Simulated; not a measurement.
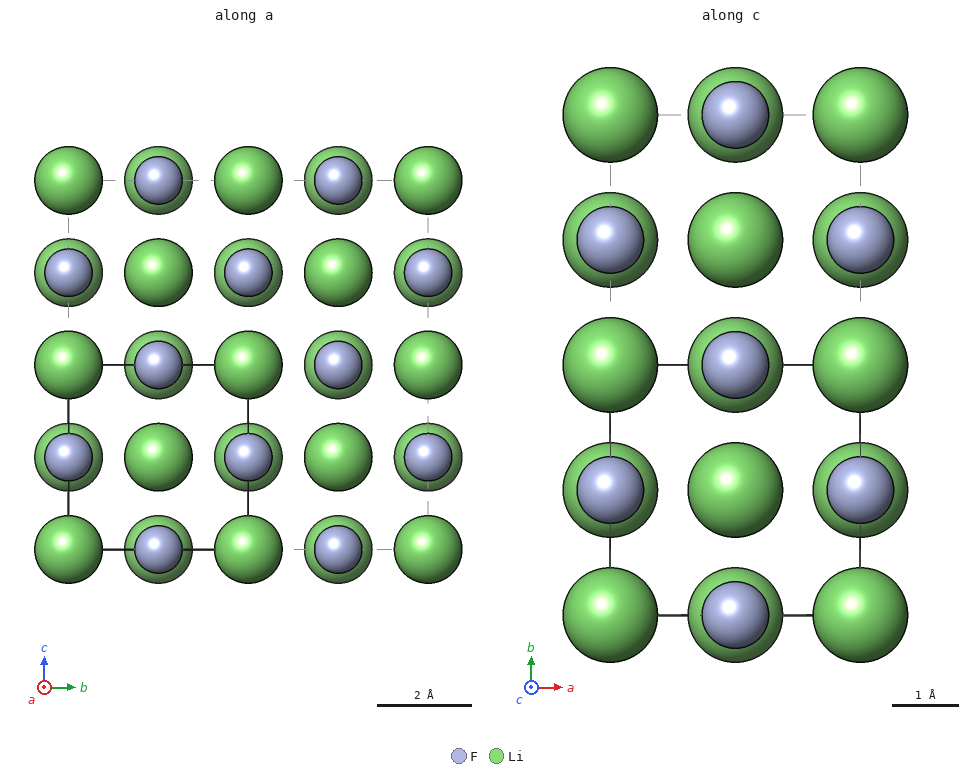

Drawn in the spheres-only manner and seen along the a axis and along the c axis. The drawing covers 1×2×2 cells, and the solid lines enclose one drawn cell (a repeat of the simulation cell).

LiF, a = 3.83 Å, b = 3.83 Å, c = 3.93 Å, α = 90.00°, β = 90.00°, γ = 90.00°.

Electronic-structure method: DFT r2SCAN, scalar-relativistic, plane waves, PAW. Parameters: a cutoff energy of 500 eV, k-points about 0.28 Å⁻¹ apart, Gaussian smearing of 0.05 eV, no spin polarisation.

Question: What is the band gap, if any?

Answer: An insulator at this level, with a gap of 11.31 eV on the k-mesh (the true edges may lie between mesh points, so the gap can be somewhat smaller).

Question: What pressure does the calculation give for this cell?

Answer: The computed pressure is 9.7 GPa (compressed: it would expand). The stress isn't hydrostatic: its largest component is 11.0 GPa in size.

Starting structure: a structure as deposited in the Crystallography Open Database. The cell was then strained or its atoms displaced on purpose. It went into a calculation with the program.

At this level of theory the run's own cell isn't at rest (compressed, at 10 GPa), so its distances can differ from those at equilibrium, the more so the softer the solid.

Timing: the r2SCAN single point behind this (2 atoms in its input) took 2.9 s (wall time) on one thread of virtual AMD Turin (Zen 5), with a peak memory of 0.34 GiB. Command: `dft run input.yaml --threads 1 --pin off --max-ram 2560MiB --backend cpu --events-out ev --progress --plain --runs-dir out`. The host was shared, so the time is rough. The program was a development build.
